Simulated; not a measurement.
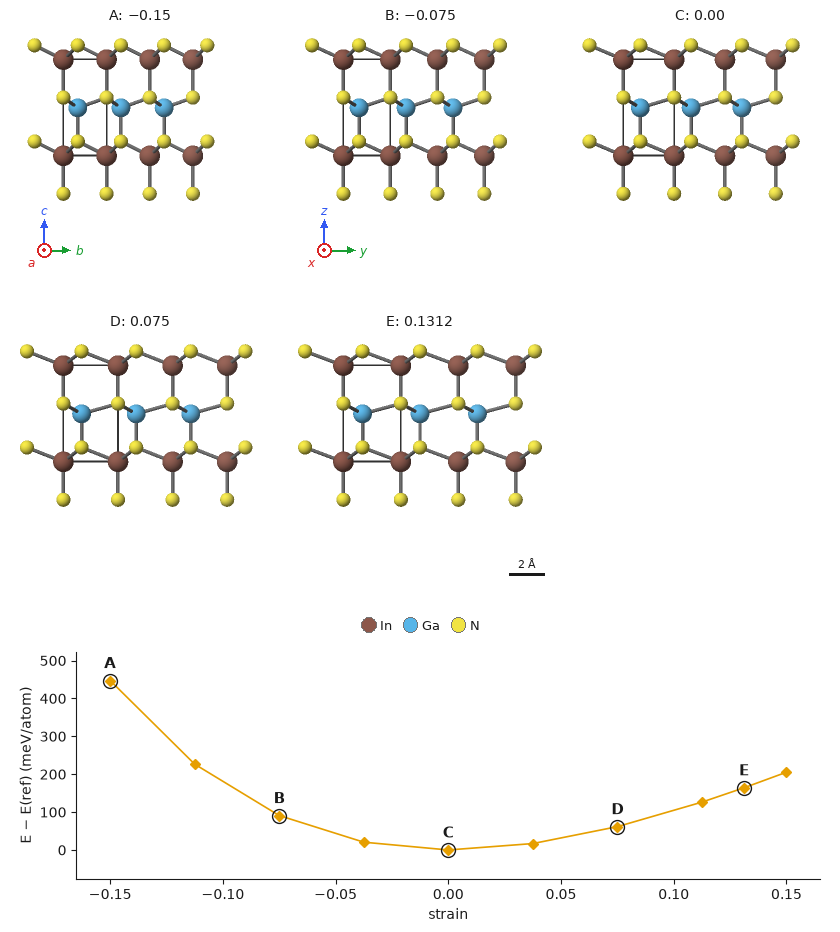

Energy scan for a crystal of InGaN₂ (P3m1), in which the cell is strained along y alone, with the atoms kept at their fractional coordinates. x, y and z are the Cartesian axes of the input. The lettered frames are marked on the plot. The picture is a ball-and-stick view of the cell of the calculation, repeated 3 × 3 × 1 with one cell outlined, seen along the a axis.

These are results of DFT PBEsol, scalar-relativistic, plane waves, PAW, not measurements. Settings: plane-wave cutoff 420 eV; k-point mesh 12 × 12 × 6; occupations gaussian; smearing width 0.03 eV; no spin polarisation. Energies (free energies at the smearing named) are counted from the relaxed crystal.

### Describe the profile.

Of the computed points the lowest is at the strain 0.00, 0 meV/atom. The distortion takes the space group from P3m1 to Cm. At the strain −0.15 the cell of the drawing goes b 3.354 → 2.984 Å, γ 120.0° → 124.2°.

The computed points:

```tsv
strain	E − E(ref) (meV/atom)
−0.1500	447
−0.1125	226
−0.0750	91
−0.0375	21
0.0000	0
0.0375	17
0.0750	62
0.1125	126
0.1312	164
0.1500	205
```

Time and hardware: 10 of the runs behind this (PBEsol single point; inputs of 4 atoms) took 9.1 to 31 s of wall time each (median 24 s), on one thread of Intel Xeon 6975P-C (Granite Rapids). The hosts were shared with other jobs. The program was a development build.
